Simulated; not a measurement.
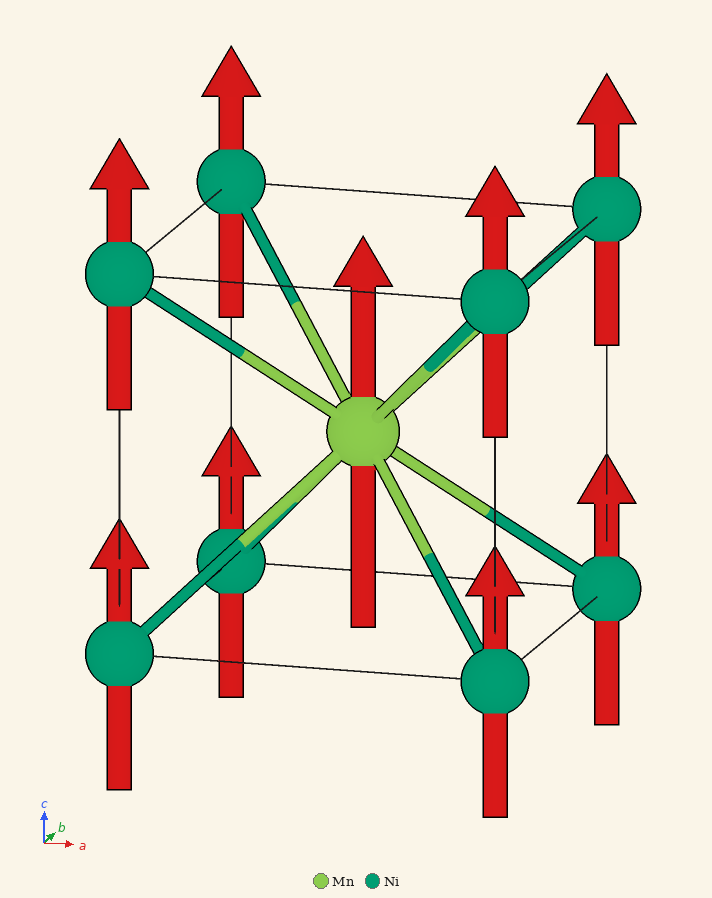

The figure gives a ball-and-stick picture of the atoms, viewed slightly off an axis. The parallelepiped is the simulation cell. Arrows are the site magnetic moments above 0.25 μB; longer means larger, and red and blue are up and down (without spin-orbit coupling the axis itself is arbitrary).

This is the state reached for MnNi. Calculation details: DFT PBE, scalar-relativistic, plane waves, PAW; an energy cutoff of 420 eV, k-grid 14×14×14, Gaussian smearing of 0.1 eV, collinear spins.

Q: Name the magnetic order and give the moments.

A: Ferromagnetic (within this cell). Site moments: 1 Mn +3.5 μB and 1 Ni +0.8 μB. The net spin moment of the whole cell is 4.4 μB.

Its origin is a structure as deposited in the Crystallography Open Database, with elements exchanged, so it need not be a known form of the compound. Relaxation method: unnamed code, DFT PBE, scalar-relativistic, plane waves, PAW.

Cost: the PBE cell relaxation behind this (2 atoms in its input) took 70 s of wall time on one thread (processor not recorded). The program was a development build.
